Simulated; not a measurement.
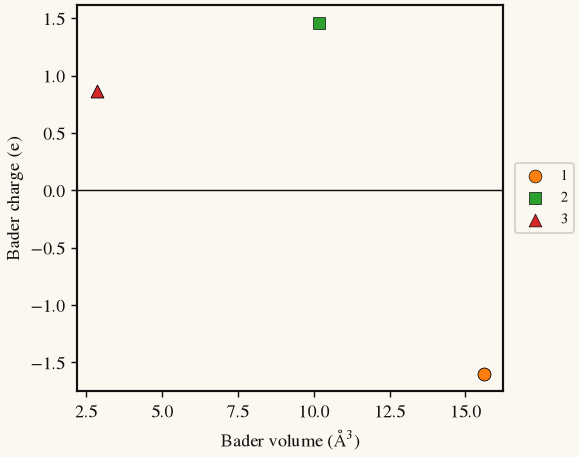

Bader charges of the atoms (positive: electrons lost), against the volumes of their basins.

The material is Li₂MnO₂, space group P-3m1 (No. 164), 5 atoms in the cell, a database entry, rescaled; a = 3.20 Å, b = 3.20 Å, c = 5.31 Å, α = 90.00°, β = 90.00°, γ = 120.00°.

Computed with an electronic-structure code: DFT with HSE06, PAW plane waves, spin-polarised, 4×4×2 k mesh, 420 eV cutoff.

Which number is which element?

Answer. 1 is O; 2 is Mn; 3 is Li. The Bader charges are Mn +1.46 e, Li +0.87 e and O −1.60 e.

The atoms aren't at rest in this cell (largest force 0.9 eV/Å), so the relaxed material can differ.

Time and hardware: the run behind this (5 atoms in its input) took 31 s (wall time) on 2 threads (processor not recorded). The program was a development build.
